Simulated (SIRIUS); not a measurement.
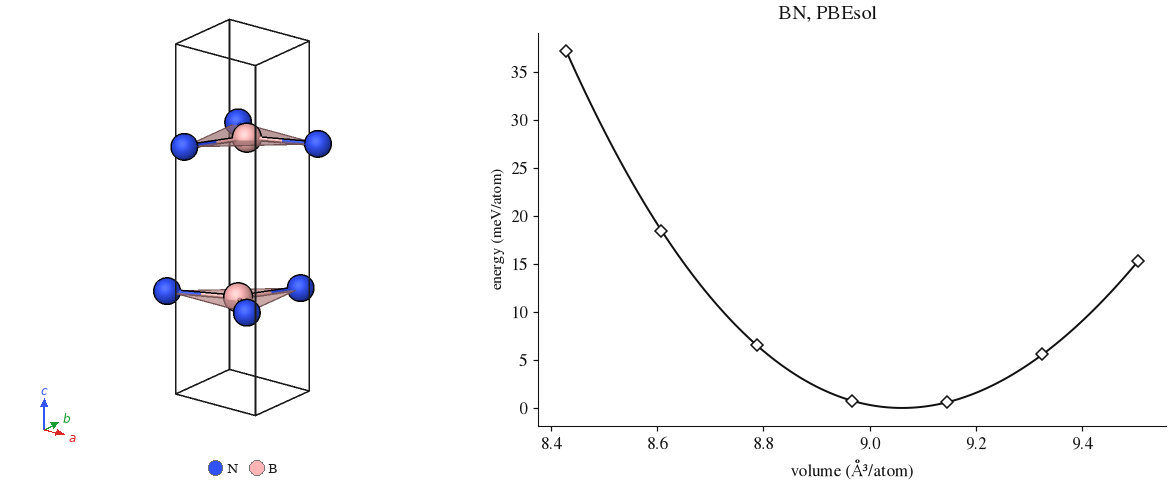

Plotted: energy against volume for BN, space group P6_3/mmc (No. 194). The conventional cell is drawn beside the plot.

The given structure:
```
CELL_PARAMETERS angstrom
2.49824 0.00000 0.00000
-1.24912 2.16354 0.00000
0.00000 0.00000 6.63570
ATOMIC_POSITIONS crystal
N 0.66667 0.33333 0.25000
N 0.33333 0.66667 0.75000
B 0.66667 0.33333 0.75000
B 0.33333 0.66667 0.25000
```

Method: plane-wave DFT, no spin polarisation; energies at scaled volumes of the given cell, shape and fractions fixed, counted from the fit's minimum, third-order Birch-Murnaghan fit (SIRIUS 7.10.0). Level: PBEsol.

k mesh 12×12×4; occupations Fermi–Dirac; smearing width 0.05 eV; potentials dojo sr pbesol 0.4.1 standard; wave cutoff 1152 eV; density cutoff 4606 eV.

From this curve and the settings, what does the calculation give for the pressure at the same points?

The pressure falls from 19.87 GPa at volume 8.4286 Å³/atom to −10.61 GPa at 9.5046 Å³/atom, and changes sign near 9.06 Å³/atom.

```
volume (Å³/atom)  pressure (GPa)
          8.4286           19.87
          8.6079           13.57
          8.7872            7.82
          8.9666            2.56
          9.1459           -2.23
          9.3252           -6.61
          9.5046          -10.61
```

Note: the atomic fractions, and in a volume scan the shape, are frozen while scaling, which makes layered, chain and framework solids too stiff.

Run time: the PBEsol equation of state behind this (4 atoms in its input) took 5.7 min of wall time on one thread of Arm Neoverse V2. The host was shared, so the time is rough.
